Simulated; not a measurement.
# Single-point calculation, with input and output: Ni3Ge

Ni3Ge (4 atoms in the cell), computed with DFT PBEsol, scalar-relativistic, plane waves, PAW, no spin polarisation.

The structure derives from a Materials Project entry. It belongs to a series of runs on one base structure; here: ratio of the length along [111] to the lengths across it x 0.71, volume and fractional coordinates fixed. Figures and captions count atoms from 1; the log counts them from 0 in places.

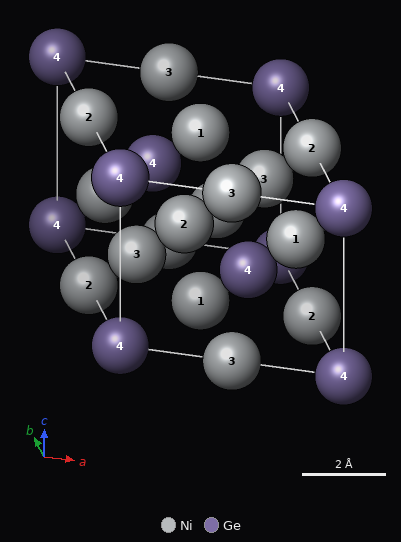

Fig. 1: The structure as given in the input (spheres-only view of the cell 3 times as large as that of the calculation, set on its symmetry axes, seen at an oblique angle; atoms are numbered from 1 in the order of the input).

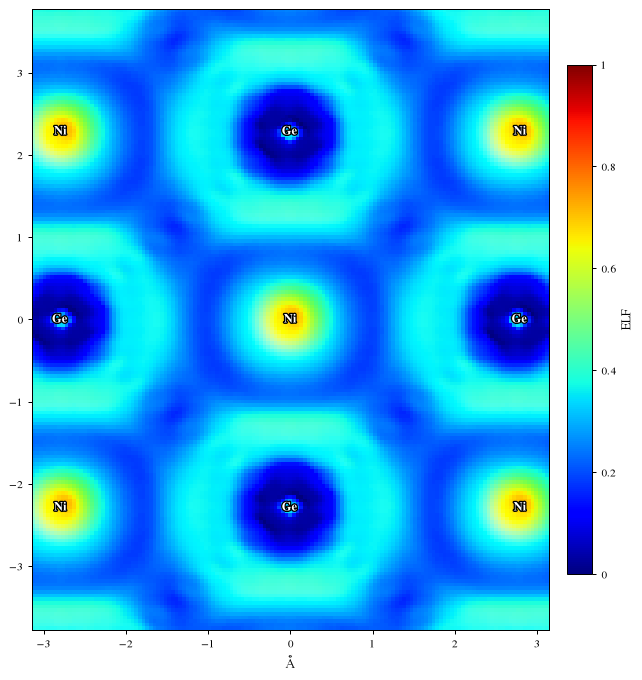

Fig. 2: ELF on the (101) plane of the conventional cell. The section cuts through Ni and Ge sites. Ni–Ge (2.29 Å): the ELF is about 0.35 at the midpoint (metallic bonding. The strong features right at Ni lie inside the PAW spheres (semicore, d or f shells) and say nothing about bonding. The plotted fields are those of the smooth pseudo-waves, so they aren't physical inside the PAW spheres.

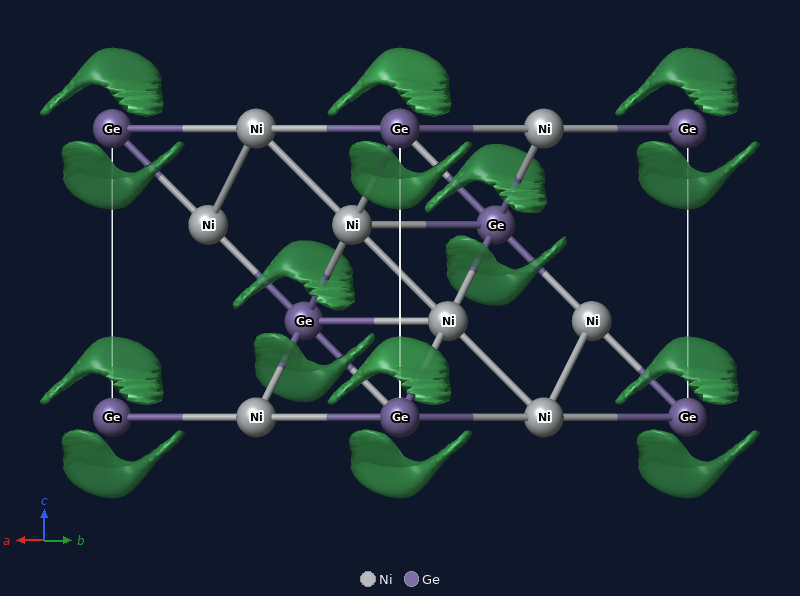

Fig. 3: Isosurface of the ELF at 0.4 (green), seen along [110]. Core shells and regions of very low density are left out. Sticks mark near contacts. The outline is the cell set on symmetry axes. Profiles from the grid: Ni–Ge (2.29 Å): the ELF is about 0.35 at the midpoint, as expected for metallic bonding. Ni–Ni (2.29 Å): the ELF is about 0.25 at the midpoint (no localised pair between them).

These pictures come from the run below.

Input
```yaml
crystal:
  lattice:
    - [3.5692514644, -0.3819494187, -0.3819494187]
    - [-0.3819494187, 3.5692514644, -0.3819494187]
    - [-0.3819494187, -0.3819494187, 3.5692514644]
  atoms:
    - { symbol: Ni, position: [0.5, 0.0, 0.5] }
    - { symbol: Ni, position: [0.0, 0.5, 0.5] }
    - { symbol: Ni, position: [0.5, 0.5, 0.0] }
    - { symbol: Ge, position: [0.0, 0.0, 0.0] }
basis:
  ecutwfc: 420
kpoints:
  mp_grid: { grid: [16, 16, 16] }
hamiltonian:
  xc: pbesol
scf:
  occupations: { method: gaussian, width: 0.15 }
output:
  forces: true
  stress: true
  eigenvalues: true
  write_density: true
  write_potential: true
  elf: true
  volumetric_format: npy
```

Command:
```bash
dft run input.yaml --threads 1 --pin off --max-ram 2560MiB --backend cpu --events-out ev --progress --plain --runs-dir out
```

Log
```
Engine: dft, x86_64-unknown-linux-gnu
Pseudopotentials: kind: paw
Pseudopotential: Ni, paw, valence charge 18, recommended cutoff 420 eV (normal), Ni.paw
Pseudopotential: Ge, paw, valence charge 14, recommended cutoff 420 eV (normal), Ge.paw
Functional definition: PBEsol
  exchange = pbesol_x
  correlation = pbesol_c
Crystal: 4 atoms, lattice volume = 43.797 Å³
Basis set: ecut = 420 eV, 857 PW (Γ), exchange–correlation on 50×50×50 points (8 copies of the dense FFT grid, shifted against one another)
Bands: 41, of which v1, the nominal top of the filled ones, is band 34 counted from 1 (33 counted from 0)
Symmetry: 12 space group operations
Space group: R-3m (ITA 166), of the structure as read, at distance tolerance 3.5e-5 Å
k-points: 417 of 4096
Non-local potential: Ni, projectors of the file, l = 0: 3, l = 1: 2, l = 2: 3, l = 3: 1
Non-local potential: Ge, projectors of the file, l = 0: 2, l = 1: 2, l = 2: 3, l = 3: 1
PAW form: soft (Blöchl's): semilocal exchange-correlation on the pseudo side does not see the compensation charge
PAW frozen core: Ni, regenerated for the run's functional, and the local potential with it (the file was generated under x = pbe(κ = 0.804, μ = 0.2195149727645171), c = pbe(β = 0.06672455060314922))
PAW frozen core: Ge, regenerated for the run's functional, and the local potential with it (the file was generated under x = pbe(κ = 0.804, μ = 0.2195149727645171), c = pbe(β = 0.06672455060314922))
PAW one-centre angular grid: Ni, 590 points (default); XC on 64 Gauss nodes
PAW one-centre angular grid: Ge, 590 points (default); XC on 64 Gauss nodes
Initial density: superposition of atomic densities (neutral atoms: chi_scale 0, normalization atom), corrected by the library's trained network
Initial wavefunctions: pseudopotential atomic-orbital guess
Functional: x = pbesol(κ = 0.804, μ = 0.12345679012345678), c = pbesol(β = 0.046)
SCF iter   1: F=—  HF=-21667.886080 eV  |F-HF|=—  |Δ(HF+E_count)|=         —  Δρ=2.28e-2  dr2=1.30e-1  ethr=1.77e-3  ⟨swp⟩=5.4  Hψ=55542  notcnv=0  defer=54
preconditioner: auto → Kerker (q_TF=auto, 2.936 Å⁻¹)  [metal: Δε(μ)=0.001 eV  Ē_g=13.189 eV  σ=0.150 eV  W_gap=0.00  n_scr=24 (ndim 8)  ℏωp=37.2 eV  f_vac=0.000  D(μ)=3.66/eV (n_scr^D=44)]
SCF iter   2: F=—  HF=-21667.866823 eV  |F-HF|=—  |Δ(HF+E_count)|=   1.93e-2  Δρ=6.43e-3  dr2=1.46e-2  ethr=1.92e-4  ⟨swp⟩=2.7  Hψ=31601  notcnv=0  defer=336
SCF iter   3: F=—  HF=-21667.864546 eV  |F-HF|=—  |Δ(HF+E_count)|=   2.28e-3  Δρ=1.90e-3  dr2=2.26e-3  ethr=2.14e-5  ⟨swp⟩=1.0  Hψ=16405  notcnv=0  defer=338
SCF iter   4: F=—  HF=-21667.864092 eV  |F-HF|=—  |Δ(HF+E_count)|=   4.54e-4  Δρ=5.16e-4  dr2=1.94e-4  ethr=3.32e-6  ⟨swp⟩=2.5  Hψ=26066  notcnv=0  defer=338
SCF iter   5: F=—  HF=-21667.864058 eV  |F-HF|=—  |Δ(HF+E_count)|=   3.39e-5  Δρ=2.48e-4  dr2=2.13e-5  ethr=2.86e-7  ⟨swp⟩=2.0  Hψ=24175  notcnv=0  defer=338
SCF iter   6: F=—  HF=-21667.864029 eV  |F-HF|=—  |Δ(HF+E_count)|=   2.92e-5  Δρ=1.08e-4  dr2=4.48e-6  ethr=3.13e-8  ⟨swp⟩=2.0  Hψ=24156  notcnv=0  defer=338
SCF iter   7: F=—  HF=-21667.864029 eV  |F-HF|=—  |Δ(HF+E_count)|=   5.54e-7  Δρ=2.34e-5  dr2=2.38e-7  ethr=6.59e-9  ⟨swp⟩=2.0  Hψ=25664  notcnv=0  defer=338
SCF iter   8: F=-21667.864029 eV  HF=-21667.864029 eV  |F-HF|=7.20e-9  |Δ(HF+E_count)|=   3.55e-9  Δρ=6.99e-6  dr2=1.86e-8  ethr=1.47e-10  ⟨swp⟩=12.5  Hψ=127033  notcnv=0
SCF 1 converged in 8 iterations: F = -21667.864029 eV  dr2 = 1.86e-8
  greatest PAW one-centre occupation: 1.001 electrons in one spin orbital (limit 2), on the Ni atom at site 0 (counted from 0), in its partial waves of l = 1
SCF converged after 8 iterations
Free energy (F): -21667.864029 eV
Harris-Foulkes:  -21667.864029 eV  (|F-HF|=7.20e-9)
Internal energy: -21667.825205 eV  (E = F + TS)
E sigma→0 (E₀):  -21667.844617 eV
Entropy (-TS):   -0.038824 eV (-9.706 meV/atom)
Fermi energy:    18.595616 eV
--- Per-component energies (eV) ---
  E_band       = -833.378659
  E_kinetic    = 976.600075
  E_local      = -12354.698148  (includes V_loc(G=0)·N_el)
  E_nonlocal   = 2342.350909
  E_hartree    = 5252.040704
  E_xc         = -332.997829
  E_vxc        = -398.844462  (∫ρ·V_xc dr)
  E_paw        = -6774.573582  (= ΣΔE_a)
  E_vpaw       = -1902.860913  (= ΣTr[D̂ρ^β])
  E_aug_tail   = 0.001606  (compensation charges beyond the density's cutoff)
  E_ewald      = -10778.058743
  E_core_change = 1.509803  (= ΣΔE_core)
  E_smearing   = -0.038824  (= −TS)
  E_closure    = 0.000000  (closes the sum)
  Σ components = -21667.864029   (vs F -21667.864029, Δ=0.00e0)
--- Forces (eV/Å), atoms counted from 1 ---
  atom   1  Ni     0.00000000     0.00000000    -0.00000000
  atom   2  Ni     0.00000000     0.00000000     0.00000000
  atom   3  Ni     0.00000000    -0.00000000    -0.00000000
  atom   4  Ge     0.00000000     0.00000000     0.00000000
  max |Σ_I F_I| component: 2.63e-29 eV/Å
--- Stress (GPa, compression-positive) ---
       20.088123      14.169983      14.169983
       14.169983      20.088123      14.169983
       14.169983      14.169983      20.088123
  P = ⅓ Tr σ = 20.0881 GPa (200.881 kbar)
--- Band table (eV; the first three rows and the last of 417) ---
  k-point 0: bands = ["-84.1584", "-84.1035", "-84.1035", "-44.9199", "-44.9199", "-44.8912", "-44.7244", "-44.7244", "-44.6716", "-44.4674", "-44.4674", "-44.4565", "-5.9534", "-5.9534", "-5.9174", "-5.9174", "-5.8887", "6.0526", "13.7252", "14.6092", "14.6092", "15.0981", "15.0981", "15.1455", "16.6542", "16.6542", "17.4156", "17.9743", "18.0768", "18.1687", "18.1687", "18.3939", "18.3939", "18.4866", "18.4866", "19.3582", "23.4040", "25.0858", "25.0858", "26.3686", "26.3686"]
  k-point 1: bands = ["-84.1579", "-84.1040", "-84.1035", "-44.9195", "-44.9189", "-44.8912", "-44.7238", "-44.7227", "-44.6704", "-44.4697", "-44.4685", "-44.4584", "-5.9532", "-5.9528", "-5.9173", "-5.9166", "-5.8886", "6.0999", "13.7266", "14.5736", "14.6335", "15.0927", "15.1160", "15.1457", "16.5274", "16.5734", "17.3264", "17.9564", "18.0134", "18.1358", "18.1552", "18.3667", "18.4008", "18.5757", "18.6260", "19.3712", "23.5613", "24.8281", "25.0701", "26.4359", "26.7178"]
  k-point 2: bands = ["-84.1565", "-84.1054", "-84.1036", "-44.9183", "-44.9160", "-44.8911", "-44.7223", "-44.7174", "-44.6666", "-44.4763", "-44.4739", "-44.4617", "-5.9526", "-5.9510", "-5.9172", "-5.9144", "-5.8882", "6.2405", "13.7020", "14.4486", "14.7022", "15.0770", "15.1661", "15.1671", "16.2546", "16.3543", "17.1875", "17.8101", "17.8963", "18.0576", "18.1147", "18.3173", "18.3381", "18.7929", "18.8901", "19.5423", "23.7374", "24.5681", "24.9818", "26.6531", "27.1996"]
  k-point 416: bands = ["-84.1376", "-84.1376", "-84.0900", "-44.9385", "-44.8986", "-44.8986", "-44.7774", "-44.6757", "-44.6757", "-44.4644", "-44.4612", "-44.4612", "-5.9628", "-5.9628", "-5.8938", "-5.8895", "-5.8895", "9.2211", "14.2699", "14.2699", "14.3043", "14.3043", "14.8039", "15.1299", "15.4283", "16.2316", "16.2316", "16.8329", "16.8329", "17.6880", "18.0469", "18.0469", "18.1433", "18.3055", "18.3055", "19.8728", "20.7911", "21.8650", "21.8650", "27.5963", "32.2923"]
```

Results in brief

| quantity | value |
| --- | --- |
| outcome | converged |
| space group (tolerance 0.01 Å) | R-3m (166) |
| electrons treated | 68 |
| free energy | −21667.8640 eV |
| Fermi energy | 18.596 eV |
| gap on the k-point mesh | none (metallic) |
| pressure | 20.09 GPa |
| largest force (length of the vector) | under 0.001 eV/Å |
| hardware | 1 thread of Oxide Virtual Turin-like (Zen 5), 32 GiB of memory available, shared host |
| wall time | 37 s |
| peak memory | 0.78 GiB |

The run has no spin polarisation, so a magnetic state may lie lower. The cell is under a pressure of 20 GPa at this level, so it is not at its volume of zero pressure.
